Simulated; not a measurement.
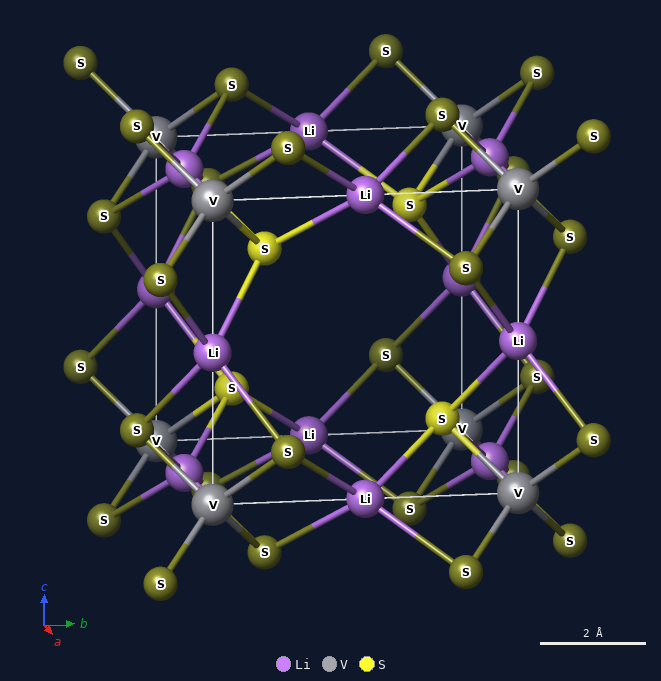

Shown here is a ball-and-stick view of the crystal, taken slightly off an axis. Lines trace the edges of the conventional unit cell. Atoms just outside the outline that bond to atoms inside are added, in fainter colours.

Li3VS4, space group P-43m (No. 215), a = 5.933 Å, b = 5.933 Å, c = 5.933 Å, α = 90.00°, β = 90.00°, γ = 90.00°. The cell started as a structure listed in the Materials Project. Earlier steps of the study, as a rule a relaxation of our own, may have changed the cell and positions, so they can lie some per cent off the listed ones. The program was used for an electronic-structure calculation on it.

This one geometry was computed with an electronic-structure code (DFT, plane waves, PAW) at four levels of theory: PBE, PBE0, r2SCAN and HSE06. It was relaxed beforehand with r2SCAN.

**How does the band gap change with the level of theory?**

PBE: a gap of 1.93 eV, indirect; r2SCAN: a gap of 2.18 eV, indirect; HSE06: a gap of 3.00 eV, indirect; PBE0: a gap of 3.74 eV, indirect.

**Collect the results in a table.**

| level | cutoff (eV) | k-mesh of the run's cell | gap (eV) | pressure (GPa) |
| --- | --- | --- | --- | --- |
| PBE | 420 | 4×4×4 | 1.93 | 0.7 |
| PBE0 | 420 | 4×4×4 | 3.74 | -0.6 |
| r2SCAN | 500 | 4×4×4 | 2.18 | 0.0 |
| HSE06 | 420 | 4×4×4 | 3.00 | -0.6 |

Gaps are taken on the k-mesh, the band path or extra points of each run.

Wall-clock times with 8 atoms in the input: r2SCAN single point, 2.7 s; PBE band structure, 2.7 s; HSE06 single point, 59 s; PBE0 single point, 61 s. They ran on 4 threads of Intel Xeon 6975P-C (Granite Rapids). The times give a sense of scale, and aren't a controlled comparison. The hosts were shared with other jobs. The program was a development build.
